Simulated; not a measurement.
# Al3GaN4: a failed or faulty run and its cure

System: Al3GaN4 (P1, 8 atoms in the cell).
Method of the first run: DFT PBE, scalar-relativistic, plane waves, PAW, no spin polarisation.

The structure derives from a Materials Project entry. The run did not end well. Text and figures count atoms from 1; the logs count them from 0 in places.

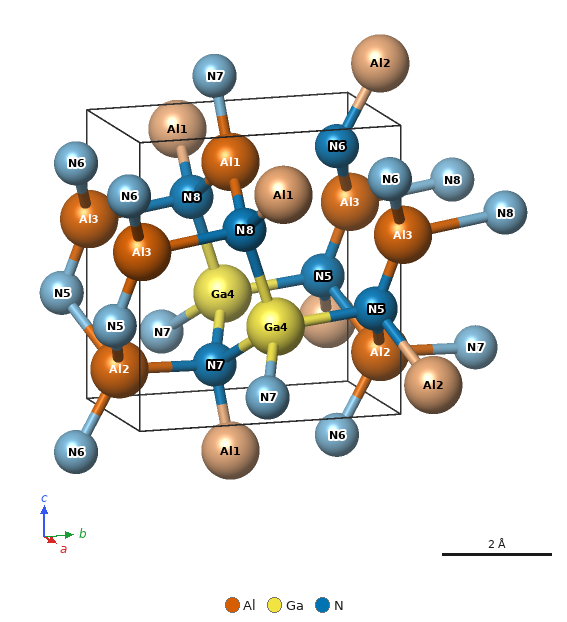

The input geometry (ball-and-stick view of the cell of the calculation, set on other vectors, seen slightly off an axis; neighbours outside the cell are drawn fainter; atoms are numbered from 1 in the order of the input).

Input file, the first run:
```yaml
crystal:
  lattice:
    - [5.0376935905, 0.0, 0.0]
    - [0.0, 3.12543778, 0.0]
    - [-0.0033559659, 0.0, 5.4111720837]
  atoms:
    - { symbol: Al, position: [0.5615336238, 0.4490199323, 0.1438439448] }
    - { symbol: Al, position: [-0.0217242812, 0.4923807407, 0.8424762414] }
    - { symbol: Al, position: [0.0050021876, -0.0678602337, 0.3707490937] }
    - { symbol: Ga, position: [0.4773497563, 0.0121392099, 0.6695281211] }
    - { symbol: "N", position: [0.0932599711, 0.0153054756, 0.6304666473] }
    - { symbol: "N", position: [0.1367085608, 0.530980988, 0.1240357793] }
    - { symbol: "N", position: [0.6027330532, 0.546496626, 0.8545902846] }
    - { symbol: "N", position: [0.6028790136, -0.0172622876, 0.3234250042] }
basis:
  ecutwfc: 420
kpoints:
  mp_grid: { grid: [4, 6, 4] }
hamiltonian:
  xc: pbe
scf:
  occupations: { method: gaussian, width: 0.02 }
output:
  forces: true
  stress: true
  eigenvalues: true
relax:
  adjacent_minimum: "off"
  f_tol: 0.005
  max_steps: 2
  cell: { stress_tol: 0.05 }
```

Command:
```bash
dft run input.yaml --threads 2 --pin off --max-ram 5120MiB --backend cpu --events-out ev --progress --plain --runs-dir out
```

Hardware: 2 threads of Intel Xeon @ 2.70GHz, 189 GiB of memory available, shared host.

Output, shortened to warnings, some set-up lines, iterations and results (the first run):
```
Error: variable-cell relaxation did not converge after 2 steps: max|allowed force component| = 7.95e0 eV/Å (threshold 5.0e-3), largest principal stress residual = 2.80e1 GPa on the free part of the cell (threshold 5.0e-2). Raise `relax.max_steps` over both its present limit and 2, loosen the thresholds, or start from a cell closer to the target (`relax.cell.p_target` or …
Basis set: ecut = 420 eV, 1681 PW (Γ), exchange–correlation on 72×48×80 points (8 copies of the dense FFT grid, shifted against one another)
Symmetry: 1 space group operations
k-points: 52 of 96 (time reversal used)
Initial density: superposition of atomic densities (neutral atoms: chi_scale 0, normalization atom), corrected by the library's trained network
[...]
SCF iter   1: F=—  HF=-6935.581718 eV  |F-HF|=—  |Δ(HF+E_count)|=         —  Δρ=2.18e-3  dr2=2.45e-3  ethr=1.77e-3  ⟨swp⟩=6.7  Hψ=7698  notcnv=0
SCF iter   2: F=—  HF=-6935.582933 eV  |F-HF|=—  |Δ(HF+E_count)|=   1.21e-3  Δρ=1.20e-3  dr2=8.14e-4  ethr=5.84e-6  ⟨swp⟩=2.0  Hψ=3139  notcnv=0  defer=101
SCF iter   3: F=—  HF=-6935.583425 eV  |F-HF|=—  |Δ(HF+E_count)|=   4.92e-4  Δρ=4.78e-4  dr2=1.99e-4  ethr=1.94e-6  ⟨swp⟩=2.0  Hψ=2159  notcnv=0  defer=101
SCF iter   4: F=—  HF=-6935.583387 eV  |F-HF|=—  |Δ(HF+E_count)|=   3.82e-5  Δρ=1.26e-4  dr2=1.13e-5  ethr=4.74e-7  ⟨swp⟩=2.0  Hψ=2308  notcnv=0  defer=101
SCF iter   5: F=—  HF=-6935.583254 eV  |F-HF|=—  |Δ(HF+E_count)|=   1.34e-4  Δρ=5.00e-5  dr2=2.16e-6  ethr=2.70e-8  ⟨swp⟩=2.1  Hψ=2313  notcnv=0  defer=101
[... 14 lines ...]
SCF iter  11: F=—  HF=-6938.745057 eV  |F-HF|=—  |Δ(HF+E_count)|=   1.31e-9  Δρ=8.39e-7  dr2=5.75e-10  ethr=1.73e-11  ⟨swp⟩=2.2  Hψ=1999  notcnv=0  defer=128
SCF iter  12: F=—  HF=-6938.745057 eV  |F-HF|=—  |Δ(HF+E_count)|=  2.51e-10  Δρ=3.31e-7  dr2=9.91e-11  ethr=1.00e-12  ⟨swp⟩=8.1  Hψ=6434  notcnv=0
SCF iter  13: F=-6938.745057 eV  HF=-6938.745057 eV  |F-HF|=9.09e-13  |Δ(HF+E_count)|=  3.64e-12  Δρ=7.92e-8  dr2=4.89e-12  ethr=1.00e-12  ⟨swp⟩=4.0  Hψ=4968  notcnv=0
SCF 2 converged in 13 iterations: F = -6938.745057 eV  dr2 = 4.89e-12
relax step   2: F+E_penalty+E_count = -6938.74505724 eV  Δ(F+E_penalty+E_count) = -3.162e0 eV  max|allowed force component| = 7.954e0 eV/Å  Δτ_max = 0.1977 Å  P = +8.499 GPa  …
Step failed. What follows is not a result of the run: it is the report of the last solve that finished, which converged after 13 SCF iterations.
Free energy (F): -6938.745057 eV
Harris-Foulkes:  -6938.745057 eV  (|F-HF|=9.09e-13)
Internal energy: -6938.745057 eV  (E = F + TS)
E sigma→0 (E₀):  -6938.745057 eV
Fermi energy:    9.451883 eV
--- Per-component energies (eV) ---
  E_band       = 17.959283
  E_kinetic    = 726.276078
  E_local      = -3181.641472  (includes V_loc(G=0)·N_el)
  E_nonlocal   = 642.496468
  E_hartree    = 1398.490658
  E_xc         = -434.072975
  E_vxc        = -457.648946  (∫ρ·V_xc dr)
  E_paw        = -3906.829668  (= ΣΔE_a)
  E_vpaw       = -508.504549  (= ΣTr[D̂ρ^β])
  E_aug_tail   = 0.000329  (compensation charges beyond the density's cutoff)
  E_ewald      = -2183.464476
  E_smearing   = -0.000000  (= −TS)
  E_closure    = 0.000000  (closes the sum)
  Σ components = -6938.745057   (vs F -6938.745057, Δ=0.00e0)
--- Forces (eV/Å), atoms counted from 1 ---
  atom   1  Al    -2.68005957     1.35424388     3.48741733
  atom   2  Al     0.09787945     0.35580493    -2.09686888
  atom   3  Al    -2.18963097     0.24522999    -7.95361462
  atom   4  Ga     0.27314171     0.64883142    -0.47206222
  atom   5  N      1.44635977     0.16168356     7.45478296
  atom   6  N      1.02357579    -0.72063541     2.49044257
  atom   7  N      1.25596098    -0.87270235    -3.33190510
  atom   8  N      0.77277228    -1.17245493     0.42180359
  max |Σ_I F_I| component: 4.38e-6 eV/Å
--- Stress (GPa, compression-positive) ---
       -0.165124      -1.739970       2.931152
       -1.739943      -2.953289      -0.584503
        2.931217      -0.584427      27.231014
  P = ⅓ Tr σ = 8.0375 GPa (80.375 kbar)
End of that report.
Error: variable-cell relaxation did not converge after 2 steps: max|allowed force component| = 7.95e0 eV/Å (threshold 5.0e-3), largest principal stress residual = 2.80e1 GPa on the free part of the cell (threshold 5.0e-2). Raise `relax.max_steps` over both its present limit and 2, loosen the …
```

Q: What should be changed in this input?

A: The run did not converge: “variable-cell relaxation did not converge after 2 steps: max|allowed force component| = 7.95e0 eV/Å (threshold 5.0e-3), largest principal stress residual = 2.80e1 GPa on the free part of the cell (threshold 5.0e-2). Raise `relax.max_steps` over both its present limit and 2, loosen the thresholds, or start from a cell closer to the target (`relax.cell.p_target` or `relax.cell.sigma_target`) …” Its last values aren't those of a finished run.

A run of the same system that converges differs from this input as follows (lines with − go, lines with + come):
```diff
-  max_steps: 2
+  max_steps: 100
```

Output, shortened to warnings, some set-up lines, iterations and results (the second run):
```
Basis set: ecut = 420 eV, 1681 PW (Γ), exchange–correlation on 72×48×80 points (8 copies of the dense FFT grid, shifted against one another)
Symmetry: 1 space group operations
k-points: 52 of 96 (time reversal used)
Initial density: superposition of atomic densities (neutral atoms: chi_scale 0, normalization atom), corrected by the library's trained network
[...]
SCF iter   1: F=—  HF=-6935.581718 eV  |F-HF|=—  |Δ(HF+E_count)|=         —  Δρ=2.18e-3  dr2=2.45e-3  ethr=1.77e-3  ⟨swp⟩=6.7  Hψ=7698  notcnv=0
SCF iter   2: F=—  HF=-6935.582933 eV  |F-HF|=—  |Δ(HF+E_count)|=   1.21e-3  Δρ=1.20e-3  dr2=8.14e-4  ethr=5.84e-6  ⟨swp⟩=2.0  Hψ=3139  notcnv=0  defer=101
SCF iter   3: F=—  HF=-6935.583425 eV  |F-HF|=—  |Δ(HF+E_count)|=   4.92e-4  Δρ=4.78e-4  dr2=1.99e-4  ethr=1.94e-6  ⟨swp⟩=2.0  Hψ=2159  notcnv=0  defer=101
SCF iter   4: F=—  HF=-6935.583387 eV  |F-HF|=—  |Δ(HF+E_count)|=   3.82e-5  Δρ=1.26e-4  dr2=1.13e-5  ethr=4.74e-7  ⟨swp⟩=2.0  Hψ=2308  notcnv=0  defer=101
SCF iter   5: F=—  HF=-6935.583254 eV  |F-HF|=—  |Δ(HF+E_count)|=   1.34e-4  Δρ=5.00e-5  dr2=2.16e-6  ethr=2.70e-8  ⟨swp⟩=2.1  Hψ=2313  notcnv=0  defer=101
[... 64 lines ...]
SCF iter   4: F=—  HF=-6940.638713 eV  |F-HF|=—  |Δ(HF+E_count)|=   7.51e-7  Δρ=2.14e-6  dr2=1.15e-9  ethr=1.24e-11  ⟨swp⟩=2.1  Hψ=2487  notcnv=0
SCF iter   5: F=—  HF=-6940.638713 eV  |F-HF|=—  |Δ(HF+E_count)|=   2.58e-8  Δρ=3.10e-7  dr2=8.05e-11  ethr=2.73e-12  ⟨swp⟩=2.0  Hψ=2572  notcnv=0
SCF iter   6: F=-6940.638713 eV  HF=-6940.638713 eV  |F-HF|=0.00e0  |Δ(HF+E_count)|=  2.16e-10  Δρ=1.53e-7  dr2=1.71e-11  ethr=1.00e-12  ⟨swp⟩=4.0  Hψ=4510  notcnv=0
SCF 9 converged in 6 iterations: F = -6940.638713 eV  dr2 = 1.71e-11
relax step   9: F+E_penalty+E_count = -6940.63871328 eV  Δ(F+E_penalty+E_count) = -2.693e-4 eV  max|allowed force component| = 1.248e-3 eV/Å  Δτ_max = 0.0000 Å  P = -0.000 …
basis re-selected at this cell: Δ(F+E_penalty+E_count) = -2.693e-4 eV, ΔP = +0.002 GPa vs the last step (what re-selecting the basis moved, of the pressure what is left beyond the Pulay correction that the steps carried, after the strain that the cell walked since its last selection, with what the …
SCF converged after 6 iterations
Free energy (F): -6940.638713 eV
Harris-Foulkes:  -6940.638713 eV  (|F-HF|=0.00e0)
Internal energy: -6940.638713 eV  (E = F + TS)
E sigma→0 (E₀):  -6940.638713 eV
Fermi energy:    9.211086 eV
--- Per-component energies (eV) ---
  E_band       = 18.203115
  E_kinetic    = 721.901393
  E_local      = -3184.181408  (includes V_loc(G=0)·N_el)
  E_nonlocal   = 640.158137
  E_hartree    = 1402.043782
  E_xc         = -433.235916
  E_vxc        = -456.648651  (∫ρ·V_xc dr)
  E_paw        = -3905.586529  (= ΣΔE_a)
  E_vpaw       = -507.114219  (= ΣTr[D̂ρ^β])
  E_aug_tail   = 0.000343  (compensation charges beyond the density's cutoff)
  E_ewald      = -2181.738516
  E_smearing   = -0.000000  (= −TS)
  E_closure    = -0.000000  (closes the sum)
  Σ components = -6940.638713   (vs F -6940.638713, Δ=0.00e0)
--- Forces (eV/Å), atoms counted from 1 ---
  atom   1  Al    -0.00008454    -0.00001147    -0.00025260
  atom   2  Al     0.00022078     0.00010870    -0.00024692
  atom   3  Al     0.00000842    -0.00000806     0.00039496
  atom   4  Ga     0.00014712    -0.00002138     0.00035394
  atom   5  N      0.00113613    -0.00006389    -0.00020139
  atom   6  N      0.00022189    -0.00004673     0.00015756
  atom   7  N     -0.00104734     0.00001883    -0.00124719
  atom   8  N     -0.00052916     0.00002277     0.00104540
  max |Σ_I F_I| component: 7.33e-5 eV/Å
--- Stress (GPa, compression-positive) ---
       -0.000955       0.000093      -0.001066
        0.000093       0.001381       0.000211
       -0.001091       0.000211      -0.001310
  P = ⅓ Tr σ = -0.0003 GPa (-0.003 kbar)
--- Relaxed structure (7 steps of the walk, 7 accepted, 2 SCFs on fresh bases) ---
  F+E_penalty+E_count = -6940.63871328 eV   max|allowed force component| = 1.248e-3 eV/Å   (the final SCF, on the basis selected at the relaxed cell)
  cell:  # Å, volume = 87.3783 Å³
    - [5.082803024952512, -3.1370216914577936e-6, -0.00018469742726453386]
    - [-1.946241059529897e-6, 3.1513391227856937, -5.210495377304828e-7]
[...]
```

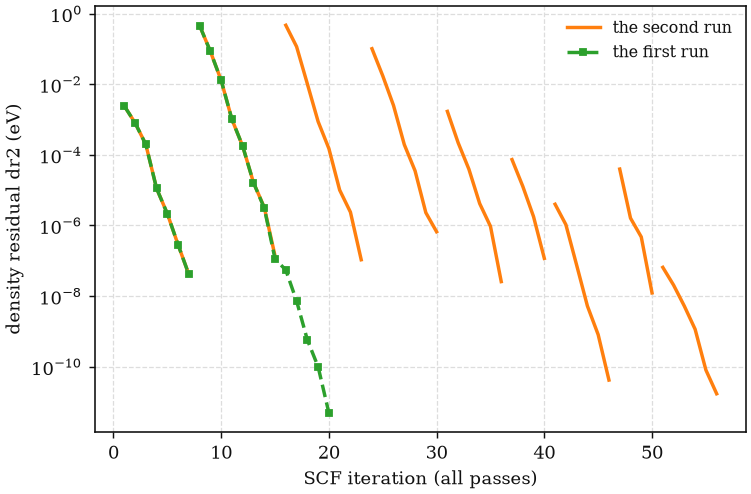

Convergence of the two runs: density residual dr2 against the SCF iteration. A break in a curve parts two SCF passes. The second run takes 56 iterations in all, and the first run stops after 20.

The two runs side by side:

| quantity | the first run | the second run |
| --- | --- | --- |
| outcome | not converged | converged |
| free energy per atom (eV) | – | −867.5798 |
| gap on the mesh (eV) | – | 3.37 |
| pressure (GPa) | – | 0.00 |
| volume per atom (Å³) | – | 10.92 |
| largest force (eV/Å) | – | 0.002 |
| SCF iterations | – | 56 |
| irreducible k-points | – | 52 |
| wall time (shared host) | 22 s | 70 s |
